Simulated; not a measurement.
**Geometry relaxation, with input and output: HfO$_{2}$ (part 2 of 2)**

HfO$_{2}$ (6 atoms in the cell); DFT PBEsol, scalar-relativistic, plane waves, PAW, no spin polarisation; cutoff 420 eV, 6×6×6 k-mesh, Gaussian smearing of 0.02 eV. The structure derives from a Materials Project entry.

Geometry of the input (Å; fractional positions):
```
3.5580  0.0000  0.0000
0.0000  3.5580  0.0000
0.0000  0.0000  5.1719
Hf 0.5000  0.5000  0.5000
Hf 0.0000  0.0000  0.0000
O  0.0000  0.5000  0.6972
O  0.5000  0.0000  0.8028
O  0.5000  0.0000  0.3028
O  0.0000  0.5000  0.1972
```

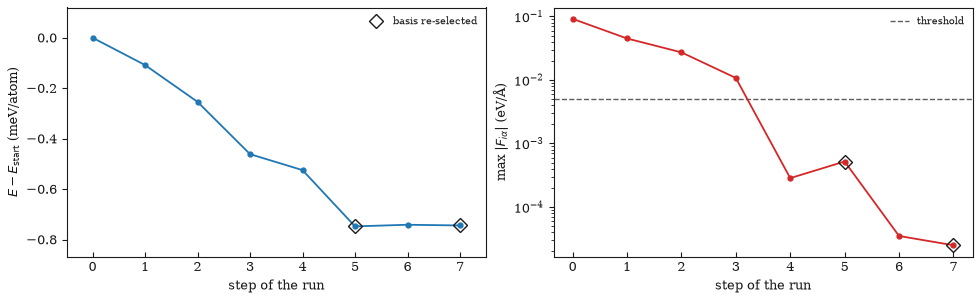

Fig. 1: Progress of the relaxation, step by step (the first geometry is step 0 here and step 1 in the log). The energy falls by 0.7 meV per atom in 5 geometry steps. Largest force component: 0.092 eV/Å at the start, under 0.0001 eV/Å at the end. Pressure: 1.88 GPa at the start and 0.00 GPa at the end. 1 further SCF at an unchanged geometry re-selected the plane-wave basis for the new cell. The largest moves relative to the cell, 0.015 Å, are those of O3, O4, O5 and O6. Hf stays in place. The volume changes by +0.4 %, with a = b 3.558 → 3.567 Å (+0.3 %), c 5.172 → 5.166 Å (−0.1 %). Among the contacts that change: Hf1–O3 2.051 → 2.061 Å, Hf1–O4 2.370 → 2.362 Å. The space group stays P4_2/nmc (No. 137). The energy change given includes the shifts at the re-selections in mid-walk, which come without any move. A last SCF at the same geometry on a re-selected plane-wave basis shifts the energy by next to nothing (0.0 meV per atom). (Atoms are counted from 1 in the order of the input.)

```
basis re-selected at this cell: Δ(F+E_penalty+E_count) = -1.759e-5 eV, ΔP = +0.000 GPa vs the last step (what re-selecting the basis moved, of the pressure what is left beyond the Pulay correction that the steps carried, after the strain that the cell walked since its last selection, with what the two solves' SCF thresholds leave and, on support functions, any second-order correction that the steps lacked; it is no measure of the basis error at this ecutwfc). This SCF's stress stands 1.42e-3 GPa from its target on what of the cell is left free (relax.cell.stress_tol is 5.00e-2 GPa) and its largest allowed force component is 2.54e-5 eV/Å (relax.f_tol is 5.00e-3 eV/Å): within both
SCF converged after 4 iterations
Free energy (F): -33450.303359 eV
Harris-Foulkes:  -33450.303359 eV  (|F-HF|=0.00e0)
Internal energy: -33450.303359 eV  (E = F + TS)
E sigma→0 (E₀):  -33450.303359 eV
Fermi energy:    17.290332 eV
--- Per-component energies (eV) ---
  E_band       = 83.810113
  E_kinetic    = 1543.993888
  E_local      = -11602.831256  (includes V_loc(G=0)·N_el)
  E_nonlocal   = -2281.184194
  E_hartree    = 5314.772068
  E_xc         = -887.343898
  E_vxc        = -906.833805  (∫ρ·V_xc dr)
  E_paw        = -14222.981419  (= ΣΔE_a)
  E_vpaw       = 2701.111288  (= ΣTr[D̂ρ^β])
  E_aug_tail   = 0.010048  (compensation charges beyond the density's cutoff)
  E_ewald      = -11317.381931
  E_core_change = 2.643335  (= ΣΔE_core)
  E_smearing   = -0.000000  (= −TS)
  E_closure    = 0.000000  (closes the sum)
  Σ components = -33450.303359   (vs F -33450.303359, Δ=0.00e0)
--- Forces (eV/Å), atoms counted from 1 ---
  atom   1  Hf     0.00000000     0.00000000    -0.00000000
  atom   2  Hf     0.00000000     0.00000000     0.00000000
  atom   3  O      0.00000000     0.00000000    -0.00002544
  atom   4  O      0.00000000     0.00000000     0.00002544
  atom   5  O      0.00000000     0.00000000     0.00002544
  atom   6  O      0.00000000     0.00000000    -0.00002544
  max |Σ_I F_I| component: 0.00e0 eV/Å
--- Stress (GPa, compression-positive) ---
        0.001425       0.000000       0.000000
        0.000000       0.001425       0.000000
        0.000000       0.000000      -0.000319
  P = ⅓ Tr σ = 0.0008 GPa (0.008 kbar)
--- Band table (eV; the first three rows and the last of 40) ---
  k-point 0: bands = ["-45.1419", "-45.1246", "-14.2255", "-13.8532", "-13.8532", "-13.7800", "-13.7372", "-13.7372", "-3.0458", "-1.3932", "-1.0319", "-0.5203", "4.9739", "4.9739", "4.9795", "4.9886", "4.9886", "5.0080", "5.0083", "5.0164", "5.0164", "5.0345", "5.0367", "5.0367", "5.0466", "5.2107", "9.5211", "10.1680", "10.3569", "10.3569", "12.3060", "12.3060", "13.6955", "13.6955", "14.4052", "14.8825", "14.9223", "14.9223", "19.5750", "19.6262", "20.7899", "21.1176", "21.3029", "22.4889", "24.0135", "24.0135"]
  k-point 1: bands = ["-45.1407", "-45.1258", "-14.1981", "-13.8455", "-13.8455", "-13.8127", "-13.7450", "-13.7450", "-2.9278", "-1.3381", "-1.1992", "-0.5738", "4.9752", "4.9752", "4.9794", "4.9896", "4.9896", "5.0097", "5.0154", "5.0154", "5.0184", "5.0327", "5.0350", "5.0350", "5.0357", "5.1901", "9.7813", "10.4323", "10.4323", "10.4437", "12.0379", "12.0379", "13.9153", "13.9153", "13.9285", "14.4608", "14.9407", "14.9407", "19.7093", "19.7273", "20.7920", "20.9950", "21.6818", "22.9274", "24.0539", "24.0539"]
  k-point 2: bands = ["-45.1375", "-45.1289", "-14.1218", "-13.8996", "-13.8245", "-13.8245", "-13.7663", "-13.7663", "-2.5982", "-1.6141", "-1.1837", "-0.7364", "4.9783", "4.9783", "4.9830", "4.9910", "4.9910", "5.0133", "5.0143", "5.0143", "5.0145", "5.0278", "5.0309", "5.0309", "5.0458", "5.1412", "10.5131", "10.6514", "10.6514", "11.2001", "11.5446", "11.5446", "12.8258", "13.4555", "14.2436", "14.2436", "14.9760", "14.9760", "19.9458", "20.1212", "20.6816", "20.7829", "22.4897", "23.8958", "24.1995", "24.1995"]
  k-point 39: bands = ["-45.1223", "-45.1223", "-14.0840", "-14.0840", "-14.0840", "-14.0840", "-13.8905", "-13.8905", "-1.0367", "-1.0367", "-1.0367", "-1.0367", "4.9692", "4.9692", "4.9839", "4.9839", "4.9933", "4.9933", "4.9933", "4.9933", "4.9958", "4.9958", "5.0428", "5.0428", "5.0428", "5.0428", "10.4219", "10.4219", "10.4534", "10.4534", "13.0597", "13.0597", "13.0597", "13.0597", "13.6019", "13.6019", "15.0056", "15.0056", "20.8918", "20.8918", "21.1369", "21.1369", "22.4009", "22.4009", "22.4009", "22.4009"]
--- Relaxed structure (6 steps of the walk, 6 accepted, 2 SCFs on fresh bases) ---
  F+E_penalty+E_count = -33450.30335918 eV   max|allowed force component| = 2.544e-5 eV/Å   (the final SCF, on the basis selected at the relaxed cell)
  cell:  # Å, volume = 65.7305 Å³
    - [3.5670489357463673, 1.248567952075914e-34, 0.0]
    - [2.0986567705105786e-34, 3.5670489357463673, 0.0]
    - [0.0, 0.0, 5.165932325257877]
  atoms:
    - { symbol: Hf, position: [0.5, 0.5, 0.49999999999999994] }
    - { symbol: Hf, position: [7.682409631855744e-36, -7.048082231060315e-38, 0.0] }
    - { symbol: O, position: [-2.0439438470074873e-36, 0.5, 0.7001030873454909] }
    - { symbol: O, position: [0.5, 1.4096164462120906e-37, 0.7998969126545089] }
    - { symbol: O, position: [0.5, -4.933657561742197e-37, 0.29989691265450896] }
    - { symbol: O, position: [-6.695678119507295e-36, 0.5, 0.20010308734549095] }
```

**Trajectory as extended XYZ (Å, eV, eV/Å), 8 frames, from step=1 to step=8**
```
6
Lattice="3.5580 0.0000 0.0000 0.0000 3.5580 0.0000 0.0000 0.0000 5.1719" Properties=species:S:1:pos:R:3:forces:R:3 step=1 energy=-33450.29889 pressure_GPa=1.88
Hf    1.7790    1.7790    2.5859    0.0000   0.0000   0.0000
Hf    0.0000    0.0000    0.0000    0.0000   0.0000   0.0000
O     0.0000    1.7790    3.6059    0.0000   0.0000   0.0917
O     1.7790    0.0000    4.1519    0.0000   0.0000  -0.0917
O     1.7790    0.0000    1.5660    0.0000   0.0000  -0.0917
O     0.0000    1.7790    1.0199    0.0000   0.0000   0.0917
6
Lattice="3.5696 0.0000 0.0000 0.0000 3.5696 0.0000 0.0000 0.0000 5.1763" Properties=species:S:1:pos:R:3:forces:R:3 step=2 energy=-33450.29954 pressure_GPa=-0.27
Hf    1.7848    1.7848    2.5882    0.0000   0.0000   0.0000
Hf    0.0000    0.0000    0.0000    0.0000   0.0000   0.0000
O     0.0000    1.7848    3.6114    0.0000   0.0000   0.0450
O     1.7848    0.0000    4.1531    0.0000   0.0000  -0.0450
O     1.7848    0.0000    1.5649    0.0000   0.0000  -0.0450
O     0.0000    1.7848    1.0232    0.0000   0.0000   0.0450
6
Lattice="3.5668 0.0000 0.0000 0.0000 3.5668 0.0000 0.0000 0.0000 5.1794" Properties=species:S:1:pos:R:3:forces:R:3 step=3 energy=-33450.30042 pressure_GPa=-0.17
Hf    1.7834    1.7834    2.5897    0.0000   0.0000   0.0000
Hf    0.0000    0.0000    0.0000    0.0000   0.0000   0.0000
O     0.0000    1.7834    3.6169    0.0000   0.0000   0.0272
O     1.7834    0.0000    4.1522    0.0000   0.0000  -0.0272
O     1.7834    0.0000    1.5625    0.0000   0.0000  -0.0272
O     0.0000    1.7834    1.0272    0.0000   0.0000   0.0272
6
Lattice="3.5658 0.0000 0.0000 0.0000 3.5658 0.0000 0.0000 0.0000 5.1725" Properties=species:S:1:pos:R:3:forces:R:3 step=4 energy=-33450.30166 pressure_GPa=0.03
Hf    1.7829    1.7829    2.5862    0.0000   0.0000   0.0000
Hf    0.0000    0.0000    0.0000    0.0000   0.0000   0.0000
O     0.0000    1.7829    3.6176    0.0000   0.0000   0.0108
O     1.7829    0.0000    4.1411    0.0000   0.0000  -0.0108
O     1.7829    0.0000    1.5549    0.0000   0.0000  -0.0108
O     0.0000    1.7829    1.0314    0.0000   0.0000   0.0108
6
Lattice="3.5667 0.0000 0.0000 0.0000 3.5667 0.0000 0.0000 0.0000 5.1663" Properties=species:S:1:pos:R:3:forces:R:3 step=5 energy=-33450.30204 pressure_GPa=-0.00
Hf    1.7834    1.7834    2.5832    0.0000   0.0000   0.0000
Hf    0.0000    0.0000    0.0000    0.0000   0.0000   0.0000
O     0.0000    1.7834    3.6169    0.0000   0.0000   0.0003
O     1.7834    0.0000    4.1326    0.0000   0.0000  -0.0003
O     1.7834    0.0000    1.5495    0.0000   0.0000  -0.0003
O     0.0000    1.7834    1.0337    0.0000   0.0000   0.0003
6
Lattice="3.5667 0.0000 0.0000 0.0000 3.5667 0.0000 0.0000 0.0000 5.1663" Properties=species:S:1:pos:R:3:forces:R:3 step=6 energy=-33450.30338 pressure_GPa=0.04
Hf    1.7834    1.7834    2.5832    0.0000   0.0000   0.0000
Hf    0.0000    0.0000    0.0000    0.0000   0.0000   0.0000
O     0.0000    1.7834    3.6169    0.0000   0.0000   0.0005
O     1.7834    0.0000    4.1326    0.0000   0.0000  -0.0005
O     1.7834    0.0000    1.5495    0.0000   0.0000  -0.0005
O     0.0000    1.7834    1.0337    0.0000   0.0000   0.0005
6
Lattice="3.5670 0.0000 0.0000 0.0000 3.5670 0.0000 0.0000 0.0000 5.1659" Properties=species:S:1:pos:R:3:forces:R:3 step=7 energy=-33450.30334 pressure_GPa=0.00
Hf    1.7835    1.7835    2.5830    0.0000   0.0000   0.0000
Hf    0.0000    0.0000    0.0000    0.0000   0.0000   0.0000
O     0.0000    1.7835    3.6167    0.0000   0.0000   0.0000
O     1.7835    0.0000    4.1322    0.0000   0.0000   0.0000
O     1.7835    0.0000    1.5492    0.0000   0.0000   0.0000
O     0.0000    1.7835    1.0337    0.0000   0.0000   0.0000
6
Lattice="3.5670 0.0000 0.0000 0.0000 3.5670 0.0000 0.0000 0.0000 5.1659" Properties=species:S:1:pos:R:3:forces:R:3 step=8 energy=-33450.30336 pressure_GPa=0.00
Hf    1.7835    1.7835    2.5830    0.0000   0.0000   0.0000
Hf    0.0000    0.0000    0.0000    0.0000   0.0000   0.0000
O     0.0000    1.7835    3.6167    0.0000   0.0000   0.0000
O     1.7835    0.0000    4.1322    0.0000   0.0000   0.0000
O     1.7835    0.0000    1.5492    0.0000   0.0000   0.0000
O     0.0000    1.7835    1.0337    0.0000   0.0000   0.0000
```

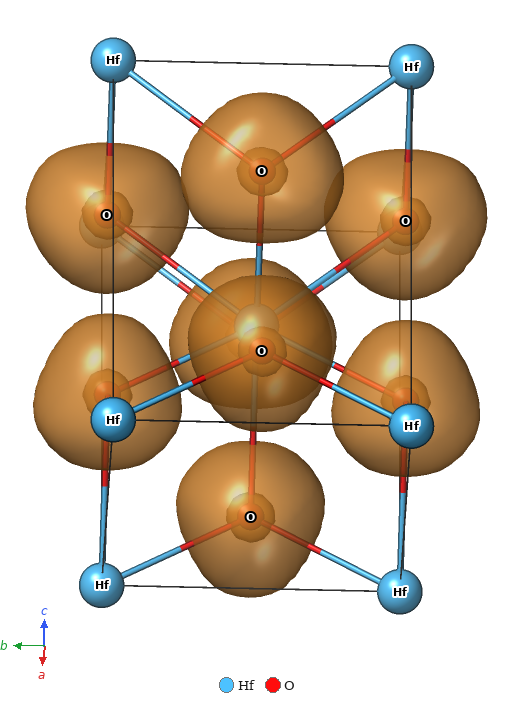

Fig. 2: Isosurface of the electron localisation function at 0.6 (orange), seen at an oblique angle. Core shells and regions of very low density are left out. Sticks mark near contacts. The outline is the cell set on symmetry axes. Values along the shortest contacts: Hf–O (2.06 Å): the ELF peaks at about 0.85 in the valence shell of O, 0.6 Å from its nucleus, and drops to about 0.20 between the two atoms. Hf–O (2.36 Å): the ELF peaks at about 0.85 in the valence shell of O, 0.6 Å from its nucleus, and drops to about 0.10 between the two atoms. The fields are those of the smooth PAW valence density.

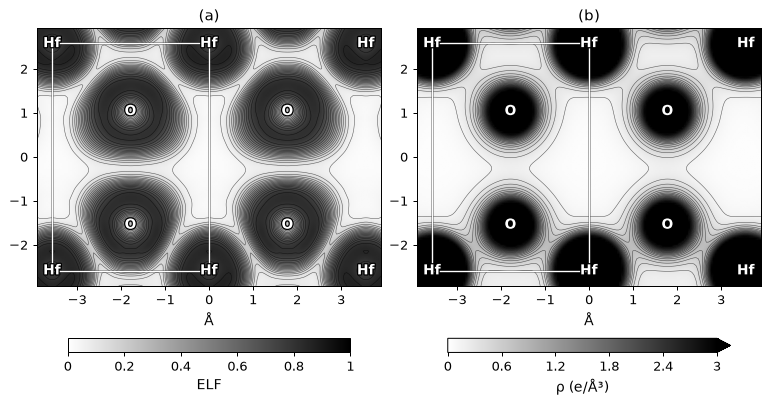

Fig. 3: (a) electron localisation function; (b) valence pseudo-density on the (010) plane of the conventional cell. Atoms in the plane: Hf and O. Hf–O (2.06 Å): ρ is about 0.83 e/Å³ halfway; the ELF peaks at about 0.85 in the valence shell of O, 0.6 Å from its nucleus, and drops to about 0.20 between the two atoms. Hf–O (2.36 Å): the density is about 0.37 e/Å³ at the midpoint; the ELF peaks at about 0.85 in the valence shell of O, 0.6 Å from its nucleus, and drops to about 0.10 between the two atoms. Away from the nuclei the density in this plane falls to 0.03 e/Å³ at its lowest. The strong features right at Hf lie inside the PAW spheres (semicore, d or f shells) and say nothing about bonding.

Time and hardware: the PBEsol cell relaxation behind this (6 atoms in its input) took 33 s on one thread of Intel Xeon 6975P-C (Granite Rapids), with a peak memory of 0.47 GiB. Launch command: `dft run input.yaml --threads 1 --pin off --max-ram 3072MiB --backend cpu --events-out ev --progress --plain --runs-dir out`. The host was shared, and the program was a development build.
